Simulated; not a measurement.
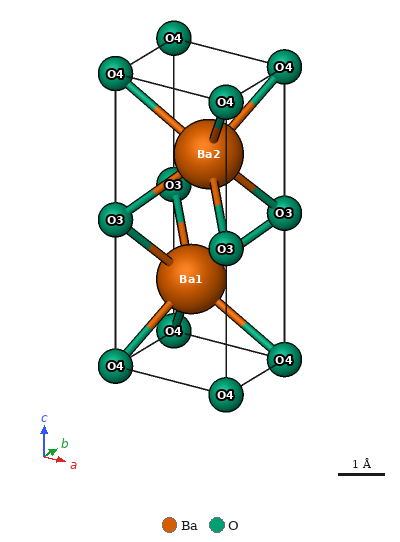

The structure as given in the input (ball-and-stick view of the cell of the calculation, seen slightly off an axis; atoms are numbered from 1 in the order of the input). Near neighbours in the crystal (not all of them lie inside the picture): Ba has 6 O at 2.74 Å; O has 6 Ba at 2.74 Å.

# Single-point calculation of BaO

BaO (P6₃/mmc, 4 atoms in the cell), computed with DFT r2SCAN, scalar-relativistic, plane waves, PAW, no spin polarisation.

The structure derives from a Materials Project entry. Figures and captions count atoms from 1; the log counts them from 0 in places.

### Output
```
Engine: dft, x86_64-unknown-linux-gnu
Pseudopotentials: kind: paw
Pseudopotential: Ba, paw, valence charge 10, recommended cutoff 500 eV (meta_gga), Ba.paw
Pseudopotential: O, paw, valence charge 6, recommended cutoff 500 eV (meta_gga), O.paw
Functional definition: r2SCAN
  parameter k0 = 0.174
  parameter k1 = 0.065
  parameter a1 = 4.9479
  exchange = r2scan_x(k0 = k0, k1 = k1, a1 = a1)
  correlation = r2scan_c
Crystal: 4 atoms, lattice volume = 82.169 Å³
Basis set: ecut = 500 eV, 2029 PW (Γ), exchange–correlation on 120×120×200 points (64 copies of the dense FFT grid, shifted against one another)
Bands: 20, of which v1, the nominal top of the filled ones, is band 16 counted from 1 (15 counted from 0)
Symmetry: 24 space group operations
Space group: P63/mmc (ITA 194), of the structure as read, at distance tolerance 4.3e-5 Å
k-points: 36 of 324
Non-local potential: Ba, projectors of the file, l = 0: 3, l = 1: 2, l = 2: 2, l = 3: 2
Non-local potential: O, projectors of the file, l = 0: 2, l = 1: 2, l = 2: 1
PAW form: soft (Blöchl's): semilocal exchange-correlation on the pseudo side does not see the compensation charge
PAW frozen core: Ba, regenerated for the run's functional (the file was generated under x = pbe(κ = 0.804, μ = 0.2195149727645171), c = pbe(β = 0.06672455060314922))
PAW frozen core: O, regenerated for the run's functional (the file was generated under x = pbe(κ = 0.804, μ = 0.2195149727645171), c = pbe(β = 0.06672455060314922))
PAW one-centre angular grid: Ba, 302 points (default); XC on 160 Gauss nodes
PAW one-centre angular grid: O, 302 points (default); XC on 160 Gauss nodes
Initial density: read from a saved state, or passed on in memory by an earlier SCF of this step, an earlier step, the calling program or the single point that the run made first
Stability of the state it starts from, as read at its close in the unpolarized treatment: not read negative (Ritz values of 1 − χ₀K, real part plus size of imaginary part, from 0.96 to 1.3, by its mixing steps under the symmetry group of the SCF that read it)
Initial wavefunctions: pseudopotential atomic-orbital guess
Functional: x = r2scan, c = r2scan; τ floored in thin density (d = 2e-4 eV/Å³)
iter 1 solved again at ethr=3.21e-7 eV; its pass at ethr=3.10e-3 eV (dr2=1.03e-4 eV) is discarded
SCF iter   1: F=—  HF=-13071.863699 eV  |F-HF|=—  |Δ(HF+E_count)|=         —  Δρ=1.48e-6  dr2=2.03e-9  dr2_τ=9.66e-11  ethr=3.21e-7  ⟨swp⟩=3.0  Hψ=6239  notcnv=0
eigensolver tolerance schedule: the retry pair's looser diagonalisation over-reported the residual by 50681.71 of it (diagonalisation noise at an unbounded share of the residual, at the tolerance the schedule requests for it); recorded, not acted on — ethr = c·dr2/N_el stays at c = 1.0e-1
preconditioner: auto → Resta (q_TF=auto, 2.331 Å⁻¹)  ε∞=3.9  [insulator: Δε(μ)=2.938 eV  Ē_g=12.753 eV  σ=0.020 eV  W_gap=1.00  n_scr=22 (ndim 8)  ℏωp=21.7 eV  f_vac=0.000  D(μ)=0.00/eV (n_scr^D=0)  ε∞_Penn≈3.9]
SCF iter   2: F=—  HF=-13071.863699 eV  |F-HF|=—  |Δ(HF+E_count)|=   3.23e-7  Δρ=8.59e-7  dr2=6.91e-10  dr2_τ=4.35e-11  ethr=6.34e-12  ⟨swp⟩=5.5  Hψ=3143  notcnv=0
SCF iter   3: F=-13071.863699 eV  HF=-13071.863699 eV  |F-HF|=9.09e-12  |Δ(HF+E_count)|=  4.07e-10  Δρ=2.81e-7  dr2=1.00e-10  dr2_τ=7.95e-12  ethr=2.16e-12  ⟨swp⟩=1.0  Hψ=2084  notcnv=0
SCF 1 converged in 3 iterations: F = -13071.863699 eV  dr2 = 1.00e-10
  greatest PAW one-centre occupation: 0.949 electrons in one spin orbital (limit 2), on the Ba atom at site 1 (counted from 0), in its partial waves of l = 0
NSCF: frozen V_eff on 28 k-points
NSCF: frozen V_eff on 28 k-points
NSCF: frozen V_eff on 28 k-points
NSCF: frozen V_eff on 26 k-points
NSCF: frozen V_eff on 11 k-points
NSCF: frozen V_eff on 8 k-points
NSCF: frozen V_eff on 8 k-points
NSCF: frozen V_eff on 8 k-points
NSCF: frozen V_eff on 3 k-points
SCF converged after 3 iterations
Free energy (F): -13071.863699 eV
Harris-Foulkes:  -13071.863699 eV  (|F-HF|=9.09e-12)
Internal energy: -13071.863699 eV  (E = F + TS)
E sigma→0 (E₀):  -13071.863699 eV
Fermi energy:    10.234753 eV
--- Per-component energies (eV) ---
  E_band       = -34.713316
  E_kinetic    = 693.049535
  E_local      = -1101.743030  (includes V_loc(G=0)·N_el)
  E_nonlocal   = 206.546799
  E_hartree    = 397.526664
  E_xc         = -465.393796
  E_vxc        = -513.042890  (∫ρ·V_xc dr)
  E_paw        = -10822.210635  (= ΣΔE_a)
  E_vpaw       = -143.134635  (= ΣTr[D̂ρ^β])
  E_aug_tail   = 0.001954  (compensation charges beyond the density's cutoff)
  E_vtau       = 28.555659  (kinetic-family band-sum trace: ∫τ·v_τ [+ j·A + Jᵃ·Aᵃ] dr)
  E_ewald      = -1979.718139
  E_core_change = 0.076950  (= ΣΔE_core)
  E_smearing   = -0.000000  (= −TS)
  E_closure    = 0.000000  (closes the sum)
  Σ components = -13071.863699   (vs F -13071.863699, Δ=0.00e0)
--- Band table (eV; the first three rows and the last of 36) ---
  k-point 0: bands = ["-17.8291", "-17.5732", "-8.0057", "-7.2565", "-1.9192", "-1.8833", "-1.8833", "-1.8690", "-1.8058", "-1.8058", "6.7331", "7.7925", "7.7925", "7.8504", "7.8504", "8.7659", "12.6354", "12.9692", "13.4418", "14.5376"]
  k-point 1: bands = ["-17.7933", "-17.6124", "-7.8950", "-7.3650", "-1.9222", "-1.8858", "-1.8718", "-1.8718", "-1.8170", "-1.8170", "6.9659", "7.7874", "7.7874", "7.8284", "7.8284", "8.3638", "13.0188", "13.0714", "13.7386", "14.7865"]
  k-point 2: bands = ["-17.7046", "-17.7046", "-7.6288", "-7.6288", "-1.9138", "-1.9138", "-1.8442", "-1.8442", "-1.8442", "-1.8442", "7.5910", "7.5910", "7.7945", "7.7945", "7.7945", "7.7945", "13.2394", "13.2394", "15.0119", "15.0119"]
  k-point 35: bands = ["-17.4269", "-17.4269", "-7.7168", "-7.7168", "-3.1986", "-3.1986", "-2.3330", "-2.3330", "-2.0963", "-2.0963", "6.9255", "6.9255", "7.9297", "7.9297", "8.7273", "8.7273", "13.8964", "13.8964", "14.6610", "14.6610"]
```

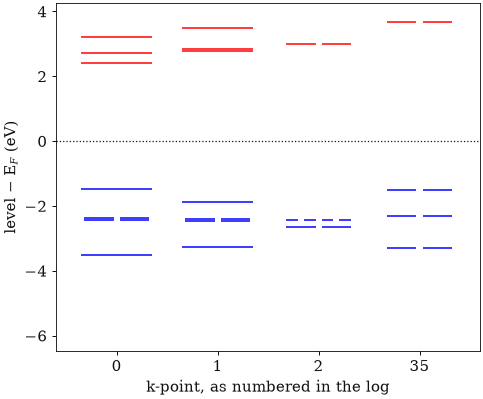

Kohn–Sham levels near the Fermi level (dotted) at the few k-points that the log prints; levels within 0.02 eV of each other stand side by side. Among these points the highest filled and lowest empty levels are 3.87 eV apart; the gap on the full mesh, 2.94 eV, has an edge at a point that isn't printed.

The run was set up as follows.

### The input
```yaml
crystal:
  lattice:
    - [3.7867539626, 0.0, 0.0]
    - [-1.8933769813, 3.2794251295, 0.0]
    - [0.0, 0.0, 6.6167330224]
  atoms:
    - { symbol: Ba, position: [0.3333333333, 0.6666666667, 0.25] }
    - { symbol: Ba, position: [0.6666666667, 0.3333333333, 0.75] }
    - { symbol: O, position: [0.0, 0.0, 0.5] }
    - { symbol: O, position: [0.0, 0.0, 0.0] }
basis:
  ecutwfc: 500
kpoints:
  mp_grid: { grid: [9, 9, 4] }
  band_path: { path: [VBM, CBM], npoints: 2 }
hamiltonian:
  xc: r2scan
scf:
  occupations: { method: gaussian, width: 0.02 }
output:
  forces: false
  stress: false
  eigenvalues: true
checkpoint:
  read: start.run
  write: ck
  compress: false
  write_wavefunctions: false
  write_every: 100000
```

Launch command:
```bash
dft run input.yaml --threads 2 --pin off --max-ram 5120MiB --backend cpu --events-out ev --progress --plain --runs-dir out
```

### Summary

| quantity | value |
| --- | --- |
| outcome | converged |
| space group (tolerance 0.01 Å) | P6₃/mmc (194) |
| electrons treated | 32 |
| free energy | −13071.8637 eV |
| Fermi energy | 10.235 eV |
| gap on the k-point mesh | 2.94 eV |
| gap on the band path | 2.90 eV |
| hardware | 2 threads of an x86-64 CPU, shared host |
| wall time | 3.9 s (CPU time 7.3 s) |
| peak memory | 0.53 GiB |
